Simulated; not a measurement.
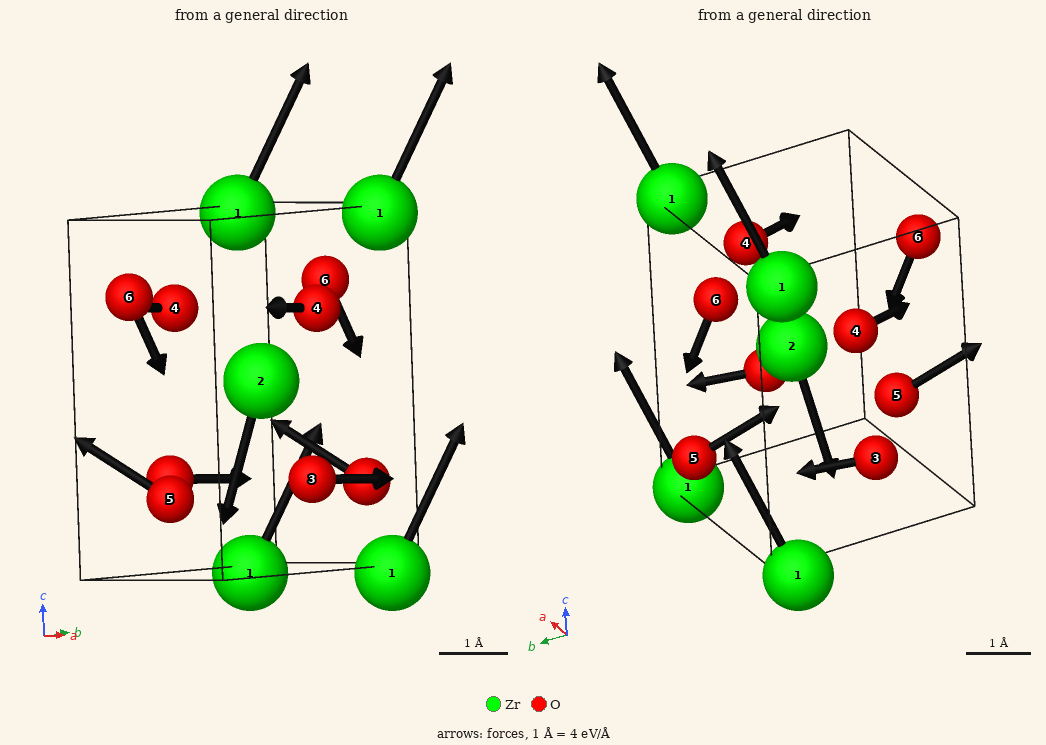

Spheres-only representation of a periodic structure, projected from two general directions. The simulation cell is drawn as a box. The arrows are the computed forces on the atoms.

System: ZrO₂. Method: DFT r2SCAN, scalar-relativistic, plane waves, PAW; E_cut = 500 eV, a 6×6×6 k-point grid, Gaussian smearing of 0.05 eV, no spin polarisation.

Q: Is the structure at a minimum of the energy?

A: No. The atoms still feel forces of up to about 7.9 eV/Å, far above a usual threshold of 0.01 to 0.03 eV/Å.

Q: On average, how strongly is each element pushed?

A: Mean magnitudes: about Zr 7.4 eV/Å, O 4.1 eV/Å.

It goes back to a structure as deposited in the Crystallography Open Database. The cell was then strained or its atoms displaced on purpose. The program was used for an electronic-structure calculation on it.

Time and hardware: the r2SCAN single point behind this (6 atoms in its input) needed 7.6 s (wall time) on 2 threads of AMD EPYC 9R45 (Zen 5), with a peak memory of 0.63 GiB. The host was shared, and the program was a development build.
